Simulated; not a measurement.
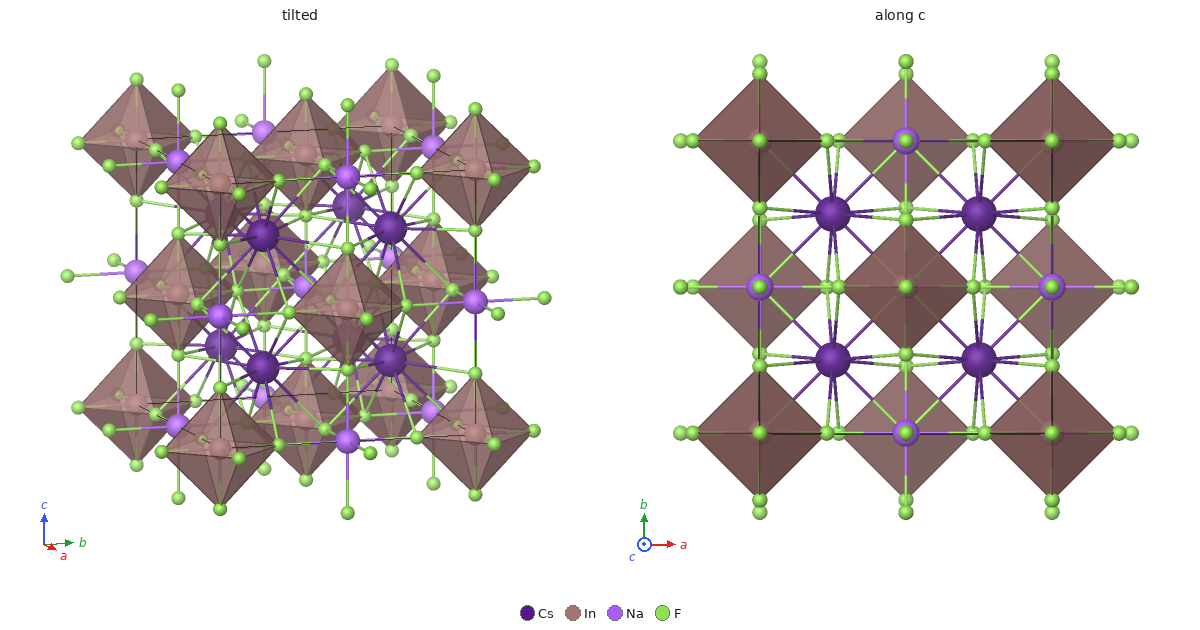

An orthographic polyhedral view of the structure, slightly off an axis and along the c axis. The edges of the conventional unit cell are marked. Some neighbours outside the box are added. Cell: a = 9.04 Å, b = 9.04 Å, c = 9.04 Å, α = 90.00°, β = 90.00°, γ = 90.00°.

This is a structure as deposited in the Crystallography Open Database, scaled to 104.7 % of the listed volume, not relaxed. It went into a calculation with the program.

> Give a description of the structure.

The material is Cs2NaInF6. It is face-centred cubic, space group Fm-3m (No. 225). Type of structure: double perovskite (elpasolite, K₂NaAlF₆ type). Atoms per cell: 40 (8 Cs, 4 Na, 4 In, 24 F). The polyhedra are InF6 octahedra; they share no atoms with one another. Cs is linked to twelve F in a cuboctahedral arrangement at about 3.2 Å. Each In atom has six F in an octahedral arrangement at about 2.1 Å around it. Around each Na lie six F in an octahedral arrangement at about 2.5 Å. F sits among four Cs, one In and one Na in a distorted octahedral arrangement (about 3.2 Å to Cs, 2.1 Å to In, 2.5 Å to Na).

Calculation details: DFT, PAW plane waves, r2SCAN; E_cut = 500 eV, k-points about 0.24 Å⁻¹ apart, Methfessel-Paxton smearing of 0.044 eV, no spin polarisation.

> Is the electronic structure metallic or gapped?

An insulator at this level, with a gap of 6.54 eV on the k-mesh.

> Predict the Bader charges.

Cs +0.92 e; Na +0.92 e; In +2.17 e; F -0.82 e.

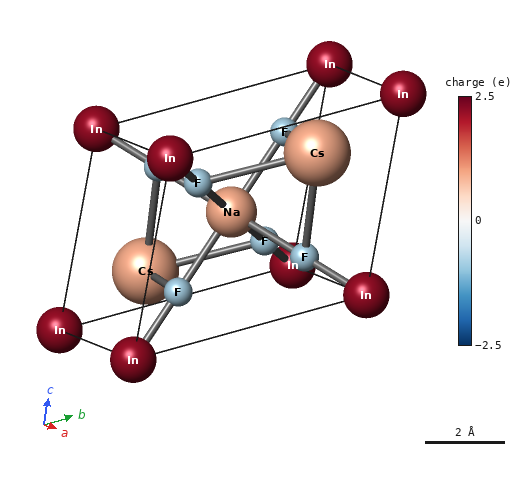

The atoms coloured by those charges. The run's cell of 10 atoms is drawn, so axes and origin can differ from the first picture.

> Does the calculation find this structure at rest?

No. The largest force is 0.50 eV/Å, on F. The pressure is -0.4 GPa, so the cell would contract.

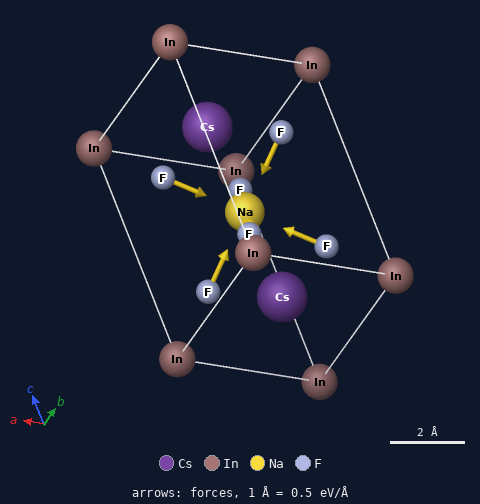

The forces as arrows. The run's cell of 10 atoms is drawn, so axes and origin can differ from the first picture.

The run behind this (10 atoms in its input) took 81 s on one thread (processor not recorded). The program was a development build.
